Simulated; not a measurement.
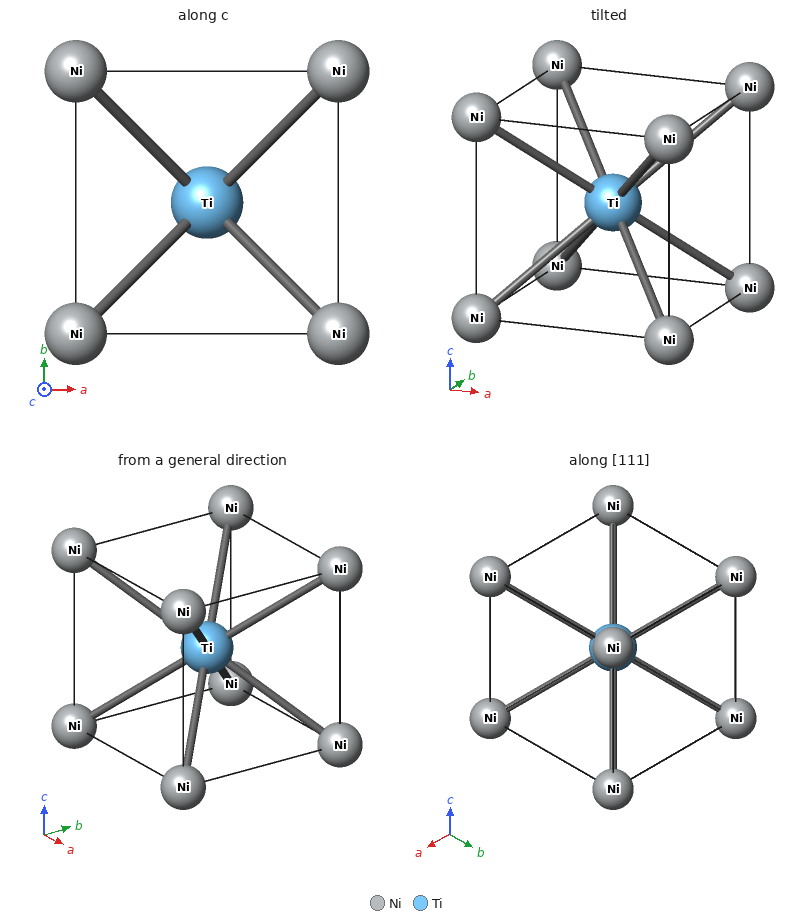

The image is a ball-and-stick drawing of a crystal, viewed along the c axis, slightly off an axis, from a general direction and along [111]. Atoms at the boundary of the conventional unit cell (the box) are drawn once for each face, edge or corner they touch.

Q: What ratio of elements does the structure have?

A: TiNi. The cell holds 1 Ti, 1 Ni, counting shared atoms by their share.

Q: Give the space group.

A: Pm-3m (No. 221), with Ni on 1a and Ti on 1b.

Q: Which textbook structure type do you recognise?

A: Caesium chloride (CsCl, B2) type.

Q: What does the coordination shell of Ti look like?

A: Each Ti has eight Ni in a cubic arrangement. Not all metal-metal contacts are counted.

Q: Describe the bonded network.

A: The bonds build a three-dimensional framework.

It goes back to a structure as deposited in the Crystallography Open Database. Earlier steps of the study may have refined or changed the cell and positions. It went into a calculation with the program.

Cost: the run behind this (4 atoms in its input) took 39 s (wall time) on 2 threads (processor not recorded). The program was a development build.
